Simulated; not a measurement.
**Mg3Sb2: geometry relaxation (part 2 of 2)**

Mg3Sb2 (P-3m1, 5 atoms in the cell); DFT r2SCAN, scalar-relativistic, plane waves, PAW, no spin polarisation; cutoff 500 eV, 6×6×4 k-mesh, Gaussian smearing of 0.02 eV. The structure derives from an entry of the Crystallography Open Database. It belongs to a series of runs on one base structure; here: volume × 1.03, shape and atoms relaxed.

Geometry of the input (Å; fractional positions):
```
4.6144  0.0000  0.0000
-2.3072  3.9962  0.0000
0.0000  0.0000  7.3121
Mg 0.3333  0.6667  0.6337
Mg 0.6667  0.3333  0.3663
Mg 0.0000  0.0000  0.0000
Sb 0.3333  0.6667  0.2287
Sb 0.6667  0.3333  0.7713
```

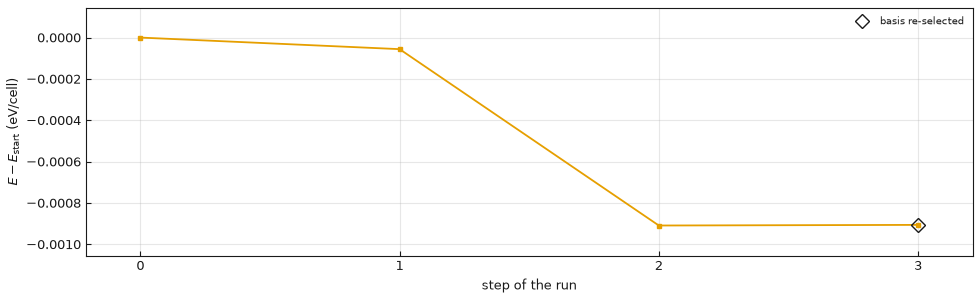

**Figure 1.** Progress of the relaxation, step by step (the first geometry is step 0 here and step 1 in the log). The largest moves relative to the cell, 0.012 Å, are those of Sb4 and Sb5. Largest moves by element: Sb 0.012 Å, Mg 0.001 Å. Among the contacts that change: Mg1–Sb4 2.961 → 2.954 Å, Mg3–Sb4 3.146 → 3.152 Å, Mg1–Sb5 2.848 → 2.842 Å. The space group stays P-3m1 (No. 164). After 2 geometry steps the energy has fallen by 0.9 meV per cell of the calculation. Largest force component: 0.07 eV/Å at the start, 0.0038 eV/Å at the end. Pressure: −1.35 GPa at the start and −1.28 GPa at the end. A last SCF at the same geometry on a re-selected plane-wave basis shifts the energy by +0.0 meV per cell of the calculation. (Atoms are counted from 1 in the order of the input.)

```
basis re-selected at this cell: Δ(F+E_penalty+E_count) = +2.584e-6 eV, ΔP = +0.000 GPa vs the last step (what re-selecting the basis moved, of the pressure what is left beyond the Pulay correction that the steps carried, after the strain that the cell walked since its last selection, with what the two solves' SCF thresholds leave and, on support functions, any second-order correction that the steps lacked; it is no measure of the basis error at this ecutwfc). This SCF's stress stands 1.61e-2 GPa from its target on what of the cell is left free (relax.cell.stress_tol is 1.00e-1 GPa) and its largest allowed force component is 3.78e-3 eV/Å (relax.f_tol is 1.00e-2 eV/Å): within both
SCF converged after 5 iterations
Free energy (F): -18779.926163 eV
Harris-Foulkes:  -18779.926163 eV  (|F-HF|=3.64e-12)
Internal energy: -18779.926163 eV  (E = F + TS)
E sigma→0 (E₀):  -18779.926163 eV
Fermi energy:    7.185468 eV
--- Per-component energies (eV) ---
  E_band       = -1511.449413
  E_kinetic    = 639.112409
  E_local      = -8395.954442  (includes V_loc(G=0)·N_el)
  E_nonlocal   = 1015.472412
  E_hartree    = 3342.101166
  E_xc         = -335.460654
  E_vxc        = -322.408808  (∫ρ·V_xc dr)
  E_paw        = -10097.510669  (= ΣΔE_a)
  E_vpaw       = -1153.189541  (= ΣTr[D̂ρ^β])
  E_aug_tail   = -0.000006  (compensation charges beyond the density's cutoff)
  E_vtau       = 21.316032  (kinetic-family band-sum trace: ∫τ·v_τ [+ j·A + Jᵃ·Aᵃ] dr)
  E_ewald      = -4948.619828
  E_core_change = 0.933449  (= ΣΔE_core)
  E_smearing   = -0.000000  (= −TS)
  E_closure    = -0.000000  (closes the sum)
  Σ components = -18779.926163   (vs F -18779.926163, Δ=0.00e0)
--- Forces (eV/Å), atoms counted from 1 ---
  atom   1  Mg    -0.00000000    -0.00000000     0.00377959
  atom   2  Mg     0.00000000     0.00000000    -0.00377959
  atom   3  Mg     0.00000000     0.00000000     0.00000000
  atom   4  Sb     0.00000000     0.00000000    -0.00079766
  atom   5  Sb     0.00000000    -0.00000000     0.00079766
  max |Σ_I F_I| component: 4.63e-18 eV/Å
--- Stress (GPa, compression-positive) ---
       -1.286495      -0.000000      -0.000000
       -0.000000      -1.286495       0.000000
       -0.000000       0.000000      -1.262308
  P = ⅓ Tr σ = -1.2784 GPa (-12.784 kbar)
--- Band table (eV; the first three rows and the last of 24) ---
  k-point 0: bands = ["-73.2176", "-72.3562", "-72.3553", "-38.3151", "-38.3083", "-38.3083", "-37.4575", "-37.4571", "-37.4571", "-37.4524", "-37.4523", "-37.4523", "-21.9288", "-21.9288", "-21.9285", "-21.9285", "-21.9228", "-21.9227", "-21.9059", "-21.9059", "-21.9034", "-21.9034", "-3.6455", "-2.4142", "2.0034", "5.7760", "5.7760", "6.4823", "6.4823", "6.8666", "8.5297", "8.6330", "10.3172", "10.3172", "11.1665", "11.3328"]
  k-point 1: bands = ["-73.2176", "-72.3562", "-72.3553", "-38.3151", "-38.3083", "-38.3083", "-37.4575", "-37.4571", "-37.4571", "-37.4524", "-37.4523", "-37.4523", "-21.9290", "-21.9290", "-21.9283", "-21.9283", "-21.9228", "-21.9227", "-21.9059", "-21.9059", "-21.9034", "-21.9034", "-3.5135", "-2.6631", "2.5526", "5.6125", "5.8699", "5.8699", "6.3763", "6.3763", "8.7958", "9.2767", "10.0937", "10.0937", "11.1205", "11.1205"]
  k-point 2: bands = ["-73.2176", "-72.3562", "-72.3553", "-38.3151", "-38.3083", "-38.3083", "-37.4575", "-37.4571", "-37.4571", "-37.4524", "-37.4524", "-37.4524", "-21.9291", "-21.9291", "-21.9281", "-21.9281", "-21.9228", "-21.9227", "-21.9059", "-21.9059", "-21.9034", "-21.9034", "-3.2001", "-3.0811", "3.8382", "3.9638", "6.0673", "6.0673", "6.1655", "6.1655", "9.1518", "9.2715", "9.9777", "9.9777", "10.8330", "10.8330"]
  k-point 23: bands = ["-73.2176", "-72.3557", "-72.3557", "-38.3151", "-38.3084", "-38.3084", "-37.4582", "-37.4582", "-37.4579", "-37.4518", "-37.4516", "-37.4516", "-21.9290", "-21.9288", "-21.9288", "-21.9277", "-21.9212", "-21.9212", "-21.9049", "-21.9039", "-21.9039", "-21.9031", "-2.2018", "-2.2018", "2.6296", "2.6296", "2.9861", "3.5451", "5.8709", "5.8709", "9.1129", "9.1129", "9.7831", "9.7896", "12.0924", "12.5364"]
--- Relaxed structure (3 steps of the walk, 3 accepted, 1 SCFs on fresh bases) ---
  F+E_penalty+E_count = -18779.92616336 eV   max|allowed force component| = 3.780e-3 eV/Å   (the final SCF, on the basis selected at the relaxed cell)
  cell:  # Å, volume = 134.8353 Å³
    - [4.611473302812439, -1.617550872265934e-33, 2.1678123705176383e-19]
    - [-2.3057366514062196, 3.9936530291093018, -1.0839061852588252e-19]
    - [3.435176062027919e-19, -1.0985212777683136e-33, 7.321393055529647]
  atoms:
    - { symbol: Mg, position: [0.33333333333333326, 0.6666666666666665, 0.6338483616150452] }
    - { symbol: Mg, position: [0.6666666666666665, 0.33333333333333326, 0.3661516383849548] }
    - { symbol: Mg, position: [1.3985065811569335e-35, 3.353511603632504e-35, -1.8382368793937923e-35] }
    - { symbol: Sb, position: [0.33333333333333326, 0.6666666666666665, 0.2303533121347806] }
    - { symbol: Sb, position: [0.6666666666666665, 0.33333333333333326, 0.7696466878652194] }
```

Trajectory as extended XYZ (Å, eV, eV/Å), 4 frames, from step=1 to step=4:
```
5
Lattice="4.6144 0.0000 0.0000 -2.3072 3.9962 0.0000 0.0000 0.0000 7.3121" Properties=species:S:1:pos:R:3:forces:R:3 step=1 energy=-18779.92526 pressure_GPa=-1.35
Mg    0.0000    2.6641    4.6334    0.0000   0.0000   0.0060
Mg    2.3072    1.3321    2.6787    0.0000   0.0000  -0.0060
Mg    0.0000    0.0000    0.0000    0.0000   0.0000   0.0000
Sb    0.0000    2.6641    1.6726    0.0000   0.0000   0.0705
Sb    2.3072    1.3321    5.6395    0.0000   0.0000  -0.0705
5
Lattice="4.6082 0.0000 0.0000 -2.3041 3.9908 0.0000 0.0000 0.0000 7.3317" Properties=species:S:1:pos:R:3:forces:R:3 step=2 energy=-18779.92531 pressure_GPa=-1.21
Mg    0.0000    2.6606    4.6450    0.0000   0.0000   0.0149
Mg    2.3041    1.3303    2.6867    0.0000   0.0000  -0.0149
Mg    0.0000    0.0000    0.0000    0.0000   0.0000   0.0000
Sb    0.0000    2.6606    1.7001    0.0000   0.0000  -0.0705
Sb    2.3041    1.3303    5.6316    0.0000   0.0000   0.0705
5
Lattice="4.6115 0.0000 0.0000 -2.3057 3.9937 0.0000 0.0000 0.0000 7.3214" Properties=species:S:1:pos:R:3:forces:R:3 step=3 energy=-18779.92617 pressure_GPa=-1.28
Mg    0.0000    2.6624    4.6407    0.0000   0.0000   0.0038
Mg    2.3057    1.3312    2.6807    0.0000   0.0000  -0.0038
Mg    0.0000    0.0000    0.0000    0.0000   0.0000   0.0000
Sb    0.0000    2.6624    1.6865    0.0000   0.0000  -0.0009
Sb    2.3057    1.3312    5.6349    0.0000   0.0000   0.0009
5
Lattice="4.6115 0.0000 0.0000 -2.3057 3.9937 0.0000 0.0000 0.0000 7.3214" Properties=species:S:1:pos:R:3:forces:R:3 step=4 energy=-18779.92616 pressure_GPa=-1.28
Mg    0.0000    2.6624    4.6407    0.0000   0.0000   0.0038
Mg    2.3057    1.3312    2.6807    0.0000   0.0000  -0.0038
Mg    0.0000    0.0000    0.0000    0.0000   0.0000   0.0000
Sb    0.0000    2.6624    1.6865    0.0000   0.0000  -0.0008
Sb    2.3057    1.3312    5.6349    0.0000   0.0000   0.0008
```

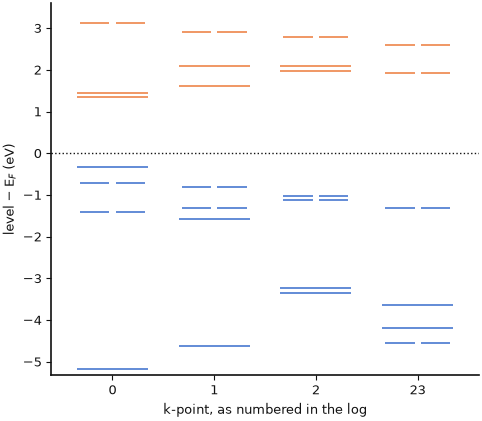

**Figure 2.** Kohn–Sham levels near the Fermi level (dotted) at the few k-points that the log prints; levels within 0.02 eV of each other stand side by side. Among these points the highest filled and lowest empty levels are 1.66 eV apart; the gap on the full mesh, 0.64 eV, has an edge at a point that isn't printed.

Time and hardware: a run of the r2SCAN fixed-volume relaxation behind this (5 atoms in its input) took 22 s of wall time on 2 threads of Arm Neoverse V2, with a peak memory of 0.75 GiB. Command: `dft run input.yaml --threads 2 --pin off --max-ram 5120MiB --backend cpu --events-out ev --progress --plain --runs-dir out`. The host was shared, and the program was a development build.
